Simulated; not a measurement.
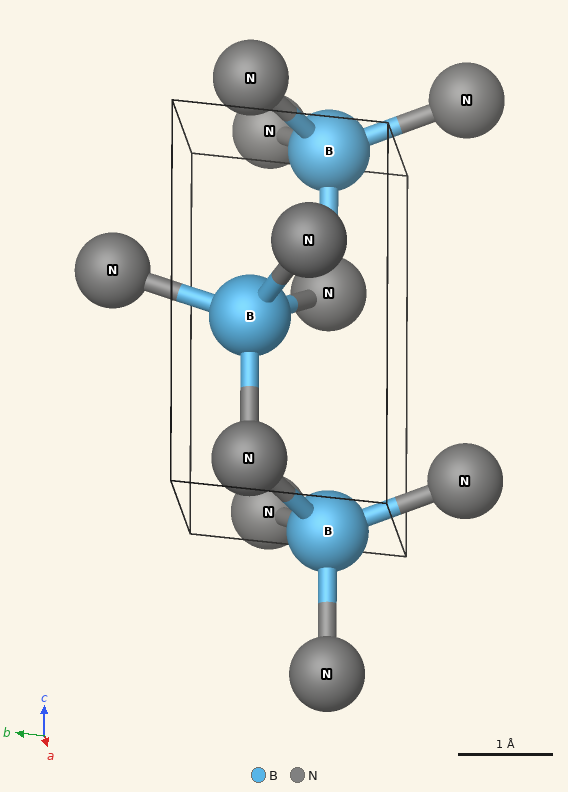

Structure drawing (ball-and-stick), viewed from a general direction. One simulation cell is outlined, and atoms on its boundary appear in each equivalent place. Some atoms of the next cells are drawn as well.

The input:
```yaml
crystal:
  lattice:
    - [2.5439665232, 0.0, 0.0572392468]
    - [-1.2719832616, 2.2031396355, -0.0286196234]
    - [0.094674261, 0.0, 4.2077449317]
  atoms:
    - { symbol: B, position: [0.6666666667, 0.3333333333, 0.9997995909] }
    - { symbol: B, position: [0.3333333333, 0.6666666667, 0.4997995909] }
    - { symbol: "N", position: [0.6666666667, 0.3333333333, 0.6252004091] }
    - { symbol: "N", position: [0.3333333333, 0.6666666667, 0.1252004091] }
basis:
  ecutwfc: 500
kpoints:
  mp_grid: { grid: [12, 12, 6] }
hamiltonian:
  xc: r2scan
scf:
  occupations: { method: gaussian, width: 0.05 }
output:
  forces: true
  stress: true
  eigenvalues: true
```
Run as:
```sh
dft run input.yaml --threads 1 --pin off --max-ram 2560MiB --backend cpu --events-out ev --progress --plain --runs-dir out
```

Calculation details: DFT r2SCAN, scalar-relativistic, plane waves, PAW; cutoff 500 eV, k-grid 12×12×6, Gaussian smearing of 0.05 eV, no spin polarisation.

Question: Is the electronic structure metallic or gapped?

Answer: An insulator at this level, with a gap of 5.68 eV on the k-mesh (the true edges may lie between mesh points, so the gap can be somewhat smaller).

Question: What is the pressure at this volume?

Answer: The computed pressure is 0.4 GPa (compressed: it would expand). The stress isn't hydrostatic: its largest component is 15.8 GPa in size.

The initial geometry was a structure listed in the Materials Project. The cell was then strained or its atoms displaced on purpose. It went into a calculation with the program.

Time and hardware: the r2SCAN single point behind this (4 atoms in its input) took 14 s (wall time) on one thread of Arm Neoverse V2, with a peak memory of 0.42 GiB. The host was shared, so the time is rough. The program was a development build.
